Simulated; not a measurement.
System: TaN, space group Fm-3m (No. 225).

The given structure:
```xyz
2
Lattice="0.0000 2.2086 2.2086 2.2086 0.0000 2.2086 2.2086 2.2086 0.0000" Properties=species:S:1:pos:R:3 pbc="T T T"
Ta    2.2086    2.2086    2.2086
N     0.0000    0.0000    0.0000
```

Calculation: all atoms of one element of a crystal moved along a line, all else fixed, by plane-wave density functional theory with PAW datasets, free energies less that of the undisturbed cell; scalar-relativistic. Level: PBE, no spin polarisation.

```
       setting                              value
   wave cutoff                             420 eV
        k mesh                           24×24×24
   occupations                           Gaussian
smearing width                            0.15 eV
       k shift             (0, 0, 0) (mesh steps)
         start                            relaxed
 moved element                                 Ta
     direction  (0, 0, 1) (Cartesian unit vector)
```

The points at displacement −0.225, −0.075, 0.15 and 0.3 follow from computed ones by symmetry.

What does the calculation give for the energy change and force along the direction (sum over moved atoms) against displacement? The displacement takes the values −0.3000, −0.2250, −0.1500, −0.0750, 0.0000, 0.0375, 0.0750, 0.1125, 0.1500, 0.1875, 0.2250, 0.2625, 0.3000 Å.

The energy rises on both sides of the starting structure, which is therefore the lowest of these points. The energy change is 0.4311 eV/cell at displacement −0.3000 Å and 0.4311 eV/cell at 0.3000 Å; the lowest computed point is at displacement 0.0000 Å (0.0000 eV/cell), and no other minimum shows. The force along the direction (sum over moved atoms) falls from 3.58 eV/Å at displacement −0.3000 Å to −3.58 eV/Å at 0.3000 Å, and changes sign near 0.000 Å.

```json
{"displacement (Å)": "-0.3000", "energy change (eV/cell)": "0.4311", "force along the direction (sum over moved atoms) (eV/Å)": "3.58"}
{"displacement (Å)": "-0.2250", "energy change (eV/cell)": "0.2172", "force along the direction (sum over moved atoms) (eV/Å)": "2.21"}
{"displacement (Å)": "-0.1500", "energy change (eV/cell)": "0.0879", "force along the direction (sum over moved atoms) (eV/Å)": "1.27"}
{"displacement (Å)": "-0.0750", "energy change (eV/cell)": "0.0204", "force along the direction (sum over moved atoms) (eV/Å)": "0.56"}
{"displacement (Å)": "0.0000", "energy change (eV/cell)": "0.0000", "force along the direction (sum over moved atoms) (eV/Å)": "0.00"}
{"displacement (Å)": "0.0375", "energy change (eV/cell)": "0.0050", "force along the direction (sum over moved atoms) (eV/Å)": "-0.27"}
{"displacement (Å)": "0.0750", "energy change (eV/cell)": "0.0204", "force along the direction (sum over moved atoms) (eV/Å)": "-0.56"}
{"displacement (Å)": "0.1125", "energy change (eV/cell)": "0.0474", "force along the direction (sum over moved atoms) (eV/Å)": "-0.89"}
{"displacement (Å)": "0.1500", "energy change (eV/cell)": "0.0879", "force along the direction (sum over moved atoms) (eV/Å)": "-1.27"}
{"displacement (Å)": "0.1875", "energy change (eV/cell)": "0.1438", "force along the direction (sum over moved atoms) (eV/Å)": "-1.72"}
{"displacement (Å)": "0.2250", "energy change (eV/cell)": "0.2172", "force along the direction (sum over moved atoms) (eV/Å)": "-2.21"}
{"displacement (Å)": "0.2625", "energy change (eV/cell)": "0.3113", "force along the direction (sum over moved atoms) (eV/Å)": "-2.83"}
{"displacement (Å)": "0.3000", "energy change (eV/cell)": "0.4311", "force along the direction (sum over moved atoms) (eV/Å)": "-3.58"}
```

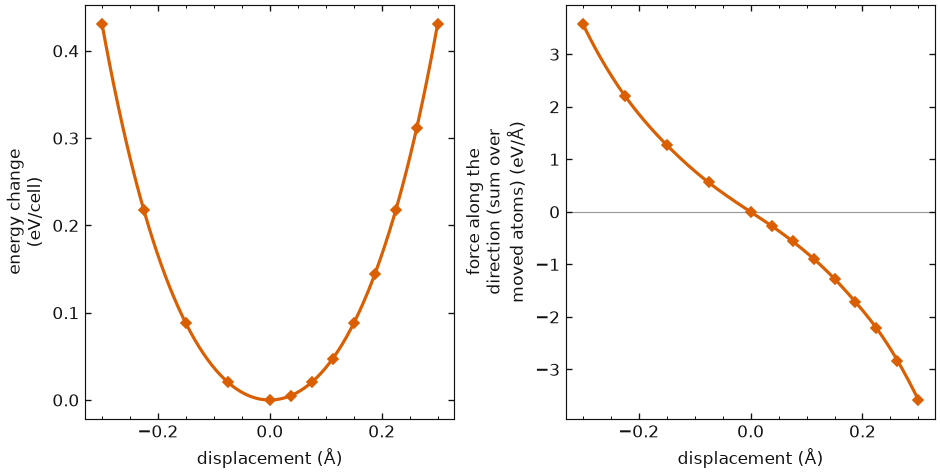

Run times: 9 of the runs behind this (PBE single point; inputs of 2 atoms) took 3 to 12 s of wall time each (median 8.4 s), on one thread of AMD EPYC 9R45 (Zen 5). Launch command: `dft run input.yaml --threads 1 --pin off --max-ram 2560MiB --backend cpu --events-out ev --progress --plain --runs-dir out`. The hosts were shared, and the program was a development build.
